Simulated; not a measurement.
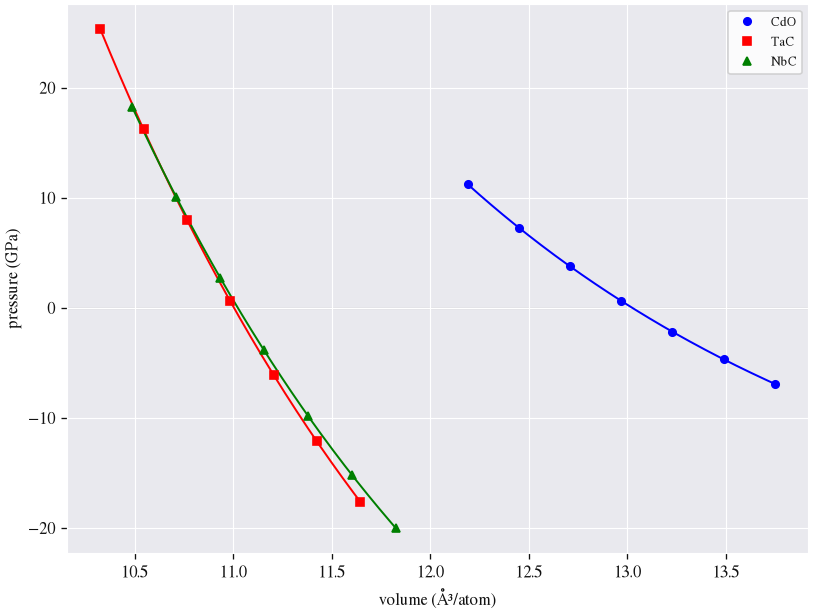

Plotted: pressure against volume, with one curve for each compound, for CdO, NbC and TaC (all in space group Fm-3m (No. 225)).

Computed with an electronic-structure code: plane-wave DFT, no spin polarisation; energies at scaled volumes of the given cell, shape and fractions fixed, counted from the fit's minimum, third-order Birch-Murnaghan fit. Level: HSE06.

```
       setting        value
        k mesh        6×6×6
   occupations  Fermi–Dirac
smearing width      0.05 eV
    potentials   built-in PAW
   wave cutoff       420 eV
density cutoff      1680 eV
```

Order the curves by fitted bulk modulus, smallest first.

CdO 146.0, NbC 330.5, TaC 349.5 GPa.

For CdO: what does the pressure do across the range?

It falls from 11.19 GPa at volume 12.19 Å³/atom to −6.92 GPa at 13.75 Å³/atom, and changes sign near 13.03 Å³/atom.

The computed values:

CdO:
| volume (Å³/atom) | pressure (GPa) |
| --- | --- |
| 12.19 | 11.19 |
| 12.45 | 7.25 |
| 12.71 | 3.74 |
| 12.97 | 0.61 |
| 13.23 | −2.19 |
| 13.49 | −4.69 |
| 13.75 | −6.92 |

TaC:
| volume (Å³/atom) | pressure (GPa) |
| --- | --- |
| 10.33 | 25.30 |
| 10.55 | 16.19 |
| 10.77 | 7.98 |
| 10.99 | 0.59 |
| 11.21 | −6.10 |
| 11.42 | −12.15 |
| 11.64 | −17.62 |

NbC:
| volume (Å³/atom) | pressure (GPa) |
| --- | --- |
| 10.49 | 18.22 |
| 10.71 | 10.06 |
| 10.93 | 2.72 |
| 11.16 | −3.89 |
| 11.38 | −9.85 |
| 11.60 | −15.22 |
| 11.83 | −20.06 |

Run times: 3 timed runs behind this (HSE06 equation of state; inputs of 2 atoms) needed 80 s to 1.9 min of wall time each, on 2 threads of AMD EPYC 7R13 (Zen 3). The hosts were shared with other jobs. The program was a development build.
